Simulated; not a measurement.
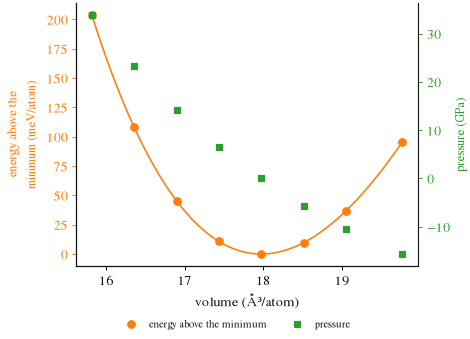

The figure shows the energy above the minimum and pressure against volume for Ta₃Sb, space group Pm-3n (No. 223).

Starting cell:
```xyz
8
Lattice="5.2392 0.0000 0.0000 0.0000 5.2392 0.0000 0.0000 0.0000 5.2392" Properties=species:S:1:pos:R:3 pbc="T T T"
Ta    1.3098    0.0000    2.6196
Ta    2.6196    3.9294    0.0000
Ta    3.9294    0.0000    2.6196
Ta    2.6196    1.3098    0.0000
Ta    0.0000    2.6196    3.9294
Ta    0.0000    2.6196    1.3098
Sb    0.0000    0.0000    0.0000
Sb    2.6196    2.6196    2.6196
```

How it was computed, with an electronic-structure code: third-order Birch-Murnaghan fit to density functional energies at scaled volumes of the given relaxed cell, shape and atoms relaxed at each volume (as far as symmetry leaves them free); energies count from the fitted minimum; plane waves with PAW datasets, Γ-centred k mesh. Level: PBEsol, no spin polarisation.

- wave cutoff: 420 eV
- k mesh: 8×8×8
- occupations: Gaussian
- smearing width: 0.1 eV

> How stiff is the solid, and where is its volume at rest?

A third-order Birch–Murnaghan fit gives V0 = 17.98 Å³/atom, B0 = 202 GPa and B′ = 4.3.

> Read off the course of the pressure.

It falls from 33.90 GPa at volume 15.819 Å³/atom to −15.66 GPa at 19.774 Å³/atom, and changes sign near 17.98 Å³/atom.

> Is there a gap?

No, the levels on the k mesh show a metal at every point.

Wall times with 8 atoms in the input, where recorded: PBEsol single point (7 runs), 5.4 to 10 s each; PBEsol cell relaxation, 52 s. They ran on 2 threads of Intel Xeon 6975P-C (Granite Rapids) or Intel Xeon Platinum 8488C (Sapphire Rapids). The times give a sense of scale, and aren't a controlled comparison. The hosts were shared, and the program was a development build.
